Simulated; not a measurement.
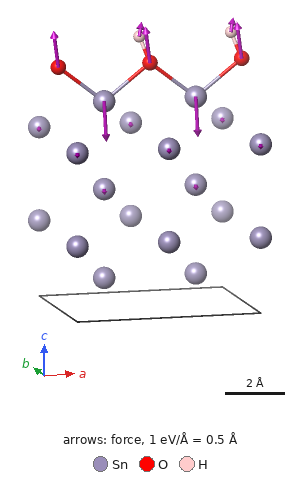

Starting geometry of a slab of composition Sn5HO (cut from the I4/mmm phase) with the computed forces as purple arrows. The picture is a ball-and-stick view of the 2 × 1 repeat of the cell, outlined in the plane, without the vacuum, seen slightly off an axis.

Case: OH put at a bridge Sn-Sn site. The slab is the (1 0 0) face of Sn with OH on it. 2 atoms are held fixed.

Theory: DFT PBEsol, scalar-relativistic, plane waves, PAW. Set-up: plane-wave cutoff 420 eV; k-point mesh 9 × 6 × 1; occupations gaussian; smearing width 0.1 eV; no spin polarisation; dipole correction; atoms relaxed in a fixed cell; force threshold 0.03 eV/Å; at most 70 steps.

What follows when this structure is relaxed?

Answer. It isn't relaxed: the largest force vector, on a Sn atom, is 2.83 eV/Å. The final displacements have little in common with the starting forces (cosine between the two patterns 0.11). The O atom moves most: 1.59 Å at 73° to the normal (+c side). Largest moves by element: O 1.59 Å, Sn 1.53 Å, H 1.36 Å. The lattice vectors keep their values. Some distances before and after: O–Sn 2.050 → 2.260 Å, H–O 0.967 → 0.977 Å. Bond angles that change, for instance: Sn–O–H 144.1° → 113.6°, O–Sn–O 104.2° → 91.5°, Sn–O–Sn 104.2° → 91.5°. The energy falls by 0.862 eV per cell of the calculation in 16 accepted moves (18 points after the start). The largest force component left free by the constraints goes from 2.8 to 0.009 eV/Å. The line search rejected the trial steps at points 4, 16 of the run, counted from 0.

Limits of the set-up: the cell has an odd number of electrons but was run without spin polarisation; the periodic images lie only 3.2 Å apart, so the values are limited by the cell's size.

The PBEsol relaxation behind this (7 atoms in its input) needed 5.9 min (wall time) on 2 threads of Intel Xeon Platinum 8559C (Emerald Rapids), with a peak memory of 0.91 GiB. The command was `dft run input.yaml --threads 2 --pin off --max-ram 5120MiB --backend cpu --events-out ev --progress --plain --runs-dir out`. The host was shared, and the program was a development build.
